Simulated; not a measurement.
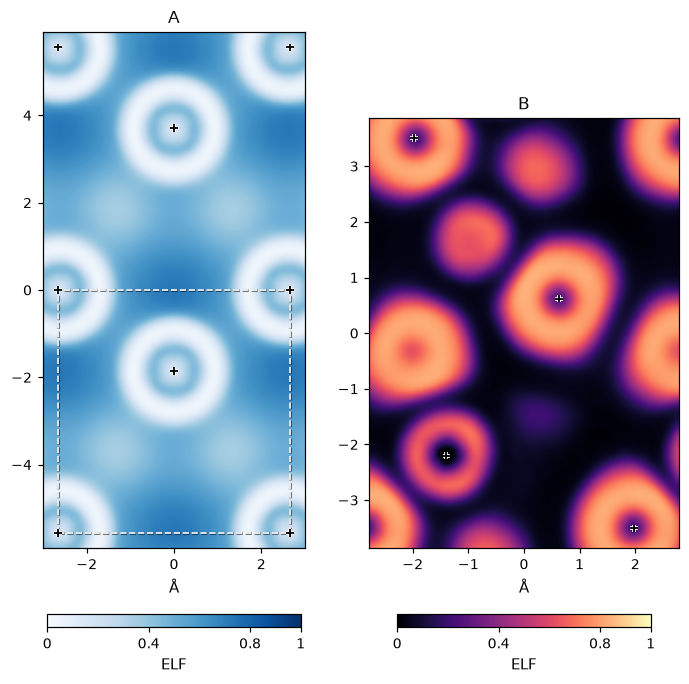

The ELF of 2 systems, each on a plane through atoms (crosses mark nuclei in the plane).

Level of theory: Kohn-Sham DFT of a periodic cell, PBE, built-in PAW.

System 1: Mg, the (110) plane of the conventional cell. Space group P6₃/mmc.

```
Mg
1.0
     3.20930    0.00000    0.00000
    -1.60465    2.77934    0.00000
     0.00000    0.00000    5.31451
Mg
2
Direct
  0.66667 0.33333 0.75000
  0.33333 0.66667 0.25000
```

System 2: TiO$_{2}$, the (011) plane of the conventional cell. Space group P2₁/c; a cell that goes back to a database of computed crystals (as listed there, or changed since), not necessarily the ambient phase.

Which map belongs to which system?

Panel A is system 1, Mg: the plane holds Mg. Panel B is system 2, TiO$_{2}$: the plane holds Ti and O.

Wall times: PBE single point (2 atoms), 0.6 s on 2 threads of Arm Neoverse V2; PBE cell relaxation (12 atoms), 17 s on 4 threads of AMD EPYC 9R45 (Zen 5). This isn't a like-for-like benchmark. The hosts were shared, and the program was a development build.
